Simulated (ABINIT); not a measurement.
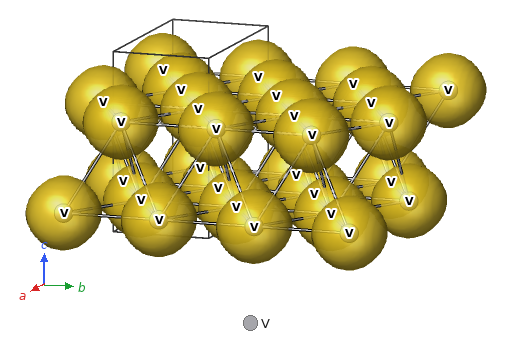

Figure 1: V. Isosurface of the valence charge density (pseudo) at 0.5 e/Å³ (yellow), seen slightly off an axis. Sticks mark near contacts.

Space group P-1; a cell that goes back to a database of computed crystals (as listed there, or changed since), not necessarily the ambient phase; spin-polarised.

Theory: Kohn-Sham DFT of a periodic cell, PBE, JTH PAW PBE v2.0 (ABINIT 10.8.3).

The density is the valence pseudo-density of a PAW calculation; it isn't the true density close to the nuclei.

> What does this surface tell about the bonding?

At this value the density breaks into separate islands; it holds about 80 % of the electrons treated as valence. It bridges none of the near contacts. It is pinched off along the sampled V–V (2.60 Å), V–V (2.77 Å) and V–V (2.81 Å) contacts. On the grid the lowest density along these lines, outside the cores, is 0.3 e/Å³ (V–V, 2.60 Å), 0.24 e/Å³ (V–V, 2.77 Å) and 0.23 e/Å³ (V–V, 2.81 Å).

Run time: a run of the PBE single point behind this (2 atoms in its input) took 4.1 min (wall time) on one thread of Intel Xeon Platinum 8488C (Sapphire Rapids). The command was `abinit run.abi > log 2>&1`. The host was shared, so the time is rough.
